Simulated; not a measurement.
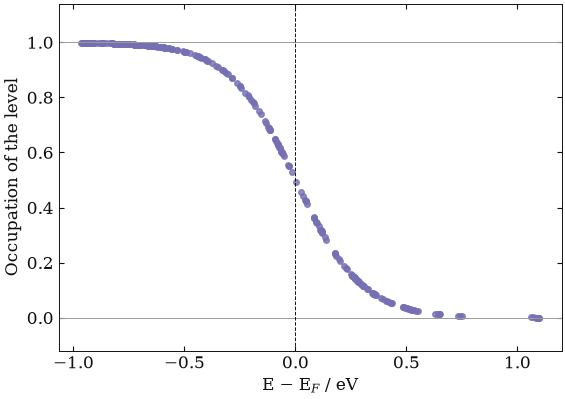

Occupations of the one-electron levels of the k mesh against their energy, from a run on Sr2RuO4, space group I4/mmm, 7 atoms in the cell, with the program.

Question: Which smearing scheme was used (Fermi-Dirac, Gaussian, Methfessel-Paxton or cold), and about what width?

Answer: Fermi-Dirac smearing with a width of 0.15 eV. The occupations stay between 0 and 1 and have long exponential tails; the slope at the Fermi level is 1/(4 × width).

Timing: the run behind this (7 atoms in its input) took 15 s of wall time on one thread of AMD EPYC 7R43 (Zen 3). The host was shared with other jobs. The program was a development build.
